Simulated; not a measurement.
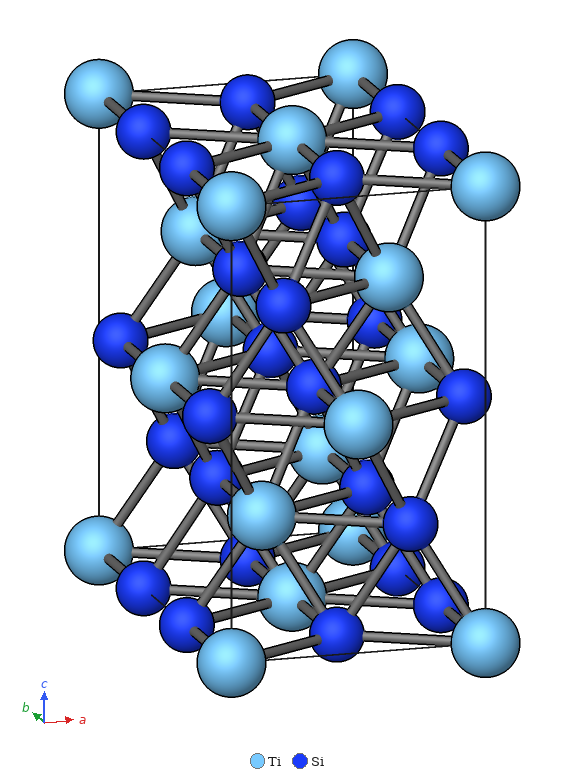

View slightly off an axis, drawn as a ball-and-stick model. Thin lines show the conventional unit cell, with boundary atoms drawn in all their periodic places. Cell: a = 4.81 Å, b = 8.27 Å, c = 8.56 Å, α = 90.00°, β = 90.00°, γ = 90.00°.

The structure was taken from a structure as deposited in the Crystallography Open Database. Earlier steps of the study may have refined or changed the cell and positions. It was the input of a calculation with the program.

Question: Summary of the structure:

Answer: Chemical formula TiSi₂. The atoms follow space group Fddd (No. 70); the Bravais lattice is face-centred orthorhombic. Content of the cell: 8 Ti, 16 Si (Z = 8). Taking every contact within bonding distance, one finds Ti 10 and Si 7. Not all metal-metal contacts are counted.

Electronic-structure method: DFT PBE, scalar-relativistic, plane waves, PAW. Parameters: a 420 eV plane-wave basis, k-points about 0.17 Å⁻¹ apart, Gaussian smearing of 0.1 eV, no spin polarisation.

Question: How large a gap does the method give, if there is one?

Answer: A metal: bands cross the Fermi level.

Question: Predict the Bader charges.

Answer: Ti +1.15 e; Si -0.58 e.

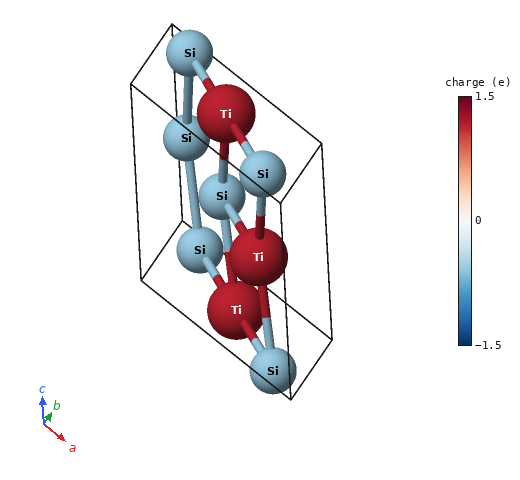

The atoms coloured by those charges. The run's cell of 6 atoms is drawn in a reduced setting, so axes and origin can differ from the first picture.

Question: Has the structure come to rest?

Answer: Yes. All forces vanish to within 0.01 eV/Å. The pressure is 0.0 GPa, close to zero.

Run time: a run of the PBE single point behind this (6 atoms in its input) took 2.4 min (wall time) on one thread of Arm Neoverse V2, with a peak memory of 1 GiB. Command: `dft run input.yaml --threads 1 --pin off --max-ram 2560MiB --backend cpu --events-out ev --progress --plain --runs-dir out`. The host was shared, and the program was a development build.
